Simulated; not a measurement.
## Electronic structure of AlP in real space

The calculation's input:

```
crystal:
  lattice:
    - [3.8540855109, 0.0, 0.0]
    - [0.0, 5.4505, 0.0]
    - [1.9270427554, -2.72525, 1.9489054451]
  atoms:
    - { symbol: Al, position: [0.0, 0.0, 0.0] }
    - { symbol: P, position: [0.5, 0.75, 0.0] }
basis:
  ecutwfc: 500
kpoints:
  mp_grid: { grid: [7, 5, 13] }
hamiltonian:
  xc: r2scan
scf:
  occupations: { method: gaussian, width: 0.02 }
output:
  forces: true
  stress: true
  eigenvalues: true
  write_density: true
  write_potential: true
  elf: true
  volumetric_format: npy
relax:
  adjacent_minimum: "off"
  f_tol: 0.01
  max_steps: 50
  cell: { fix: [a, b, gamma], stress_tol: 0.1 }
```

Run with:

```sh
dft run input.yaml --threads 2 --pin off --max-ram 5120MiB --backend cpu --events-out ev --progress --plain --runs-dir out
```

Below, planes, directions and counts refer to the conventional cell (a = 3.85 Å, b = 3.89 Å, c = 5.45 Å, α = 90.00°, β = 90.00°, γ = 90.00°).

The fields are those of the run's last geometry, not of the input's.

Space group Imm2.

Theory: DFT r2SCAN, scalar-relativistic, plane waves, PAW.

The density is the valence pseudo-density of a PAW calculation; it isn't the true density close to the nuclei.

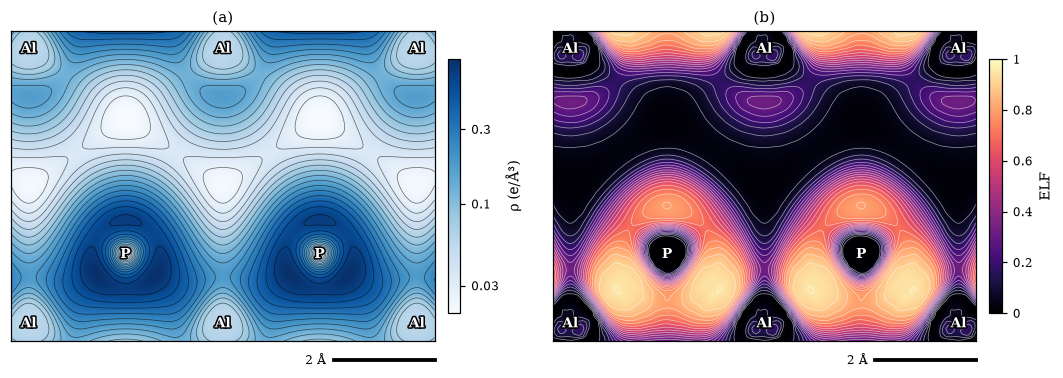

Figure 1. (a) valence electron density; (b) electron localisation function on the (010) plane of the conventional cell.

> Interpret the plot.

The section cuts through Al and P sites. Al–P (2.36 Å): the density is about 0.53 e/Å³ at the midpoint; the ELF peaks at about 0.95 between the atoms; a covalent bond. Between the atoms the lowest density in this plane is 0.02 e/Å³.

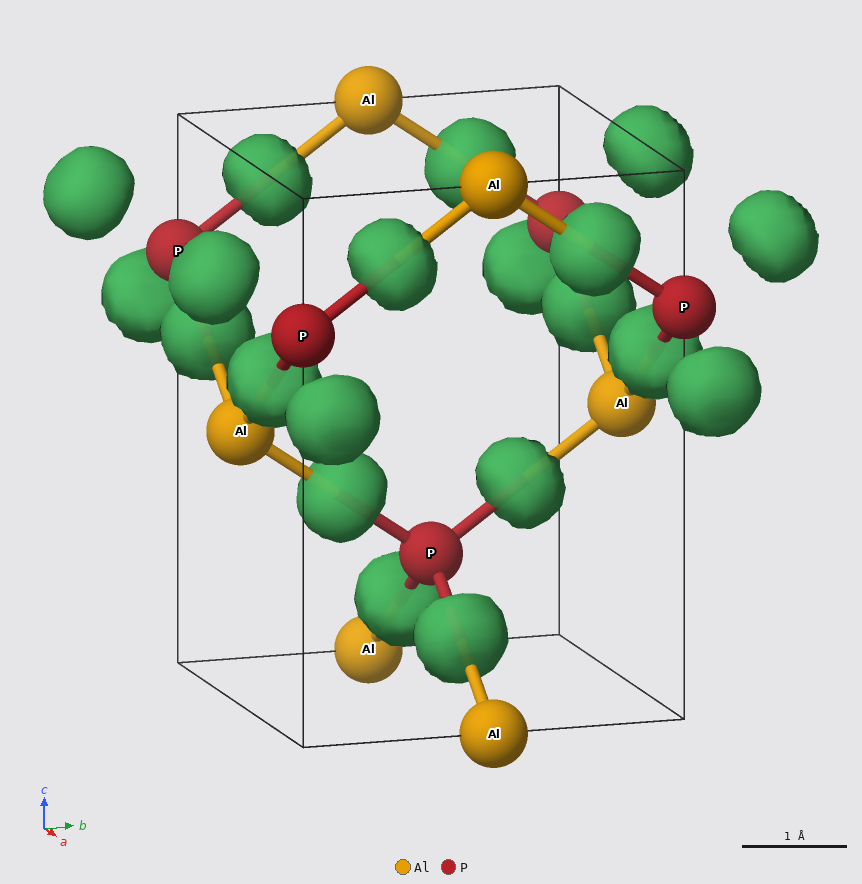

Figure 2. Isosurface of the electron localisation function at 0.9 (green), seen slightly off an axis. Only the valence region is drawn (cores and ρ < 0.01 e/Å³ removed). Sticks mark near contacts.

> Where are the electrons localised?

The surface consists of eight regions between bonded Al–P atoms (shared pairs), counted in one cell of 4 atoms. Regions shared between cells count once.

> Does the calculation give a band gap?

It is gapped, with a Kohn–Sham gap of 2.0 eV at the computed k-points, an upper bound to the gap of this method.

Timing: the r2SCAN cell relaxation behind this (2 atoms in its input) needed 49 s of wall time on 2 threads of Arm Neoverse V1, with a peak memory of 0.6 GiB. The host was shared, and the program was a development build.
